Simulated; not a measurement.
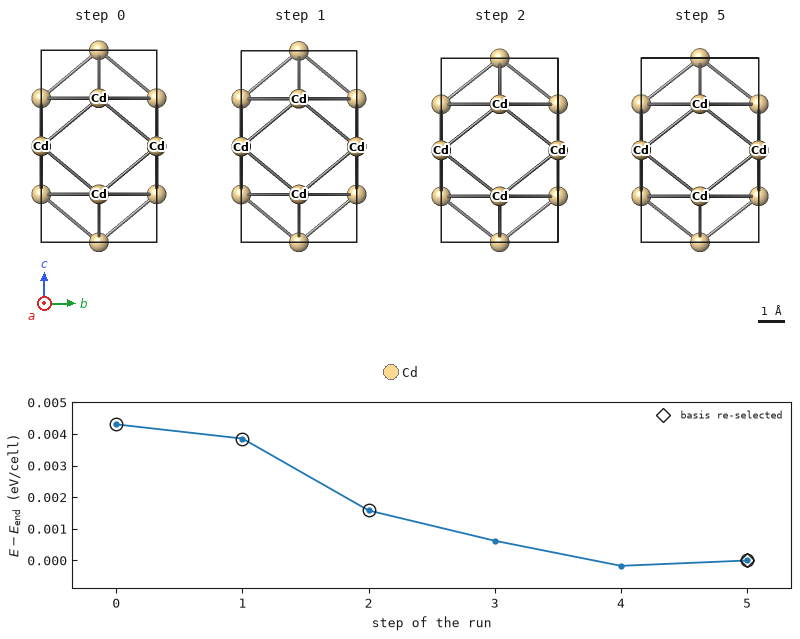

Frames of a relaxation of a crystal of Cd (set up in I4/mmm), marked on the history of the run. A ball-and-stick model of the conventional cell (2 times the calculation's cell), seen along the a axis. Lengths and directions refer to the drawn axes.

Case: 2 of 2 Na taken out, relaxed.

Level of theory: DFT PBE, scalar-relativistic, plane waves, PAW. (plane-wave cutoff 420 eV; k-point mesh 12 × 12 × 12; occupations gaussian; smearing width 0.1 eV; no spin polarisation; cell and atoms relaxed; force threshold 0.025 eV/Å; at most 70 steps)

What happens along the run?

Over 4 accepted moves (5 points after the start) the energy falls by 4.3 meV per cell of the calculation. All forces vanish by symmetry, so only the cell relaxes. The pressure goes from −0.10 to 0.01 GPa. At 1 point the geometry stayed and the basis and grid were re-selected for the new cell (energy shift of 0.2 meV per cell of the calculation at most each time). No atom moves by more than 0.005 Å relative to the cell. Cell: a = b 4.564 → 4.649 Å (+1.9 %), c 7.596 → 7.287 Å (−4.1 %). Volume −0.4 %. Some distances before and after: Cd–Cd 3.227 → 3.288 Å, Cd–Cd 2.969 → 2.953 Å. The space group stays I4/mmm (No. 139). The run took 57 s on 2 threads of Arm Neoverse V2, with other jobs on the host, peak memory 0.57 GiB. From step 0 to 1: volume −0.3 %, energy −0.4 meV per cell of the calculation. From step 1 to 2: volume −1.6 %, energy −2.3 meV per cell of the calculation. From step 2 to 5: volume +1.5 %, energy −1.6 meV per cell of the calculation.
